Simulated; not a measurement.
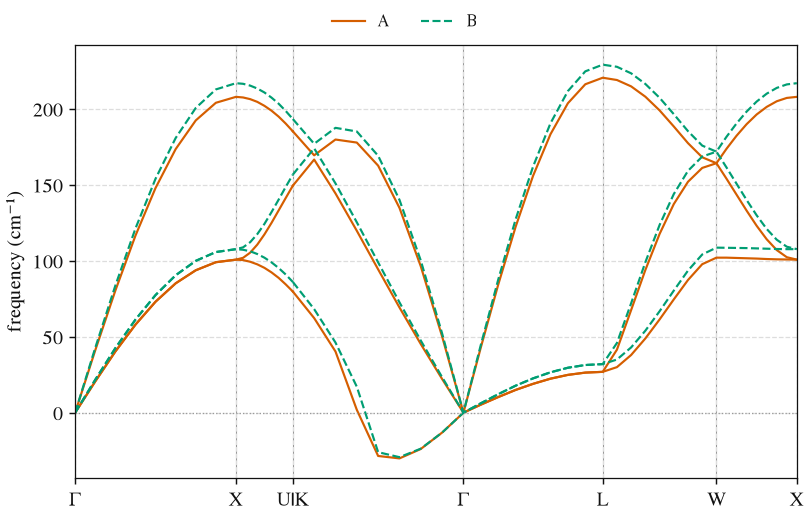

The figure compares two calculations of the phonon dispersion along Γ–X–U|K–Γ–L–W–X. The first is for W, space group Fm-3m (No. 225).

Cell as given: a = 2.828 Å, b = 2.828 Å, c = 2.828 Å, α = 60.00°, β = 60.00°, γ = 60.00°; 1 atom.

Method: harmonic phonon frequencies at points of high symmetry, interpolated from the force constants of a q mesh with the long-range term in polar insulators, imaginary frequencies are negative; plane waves with PAW datasets, Γ-centred k mesh. Level: PBEsol, no spin polarisation.

- wave cutoff: 420 eV
- k mesh: 20×20×20
- occupations: Fermi–Dirac
- smearing width: 0.15 eV
- pressure: 0 GPa
- phonon method: linear response
- q mesh: 2×2×2

In the second, the cell is expanded by 2.0 % in volume, to 16.32 Å³/atom.

Which of A and B is the second calculation, and what did the change do?

A. The highest frequency on the path falls from 229.2 to 220.6 cm⁻¹ (−3.8 %), the lowest frequency at U falls from 86.1 to 79.8 cm⁻¹ (−7.3 %) and the lowest frequency on the path goes from 29.3i to 30.1i cm⁻¹. The shift of the highest frequency on the path amounts to a Grüneisen parameter of 1.93. Both cells are dynamically unstable.

For both, limits of the calculation: levels loosely converged; metal sensitive to the k mesh; vibrations at or below zero.

Two timed runs behind this (PBEsol phonon) took 80 s of wall time each, on one thread of Intel Xeon Platinum 8259CL (Skylake/Cascade Lake). Launch command: `dft run input.yaml --threads 1 --pin off --max-ram 3072MiB --backend cpu --events-out ev --progress --plain --runs-dir out`. The hosts were shared, and the program was a development build.
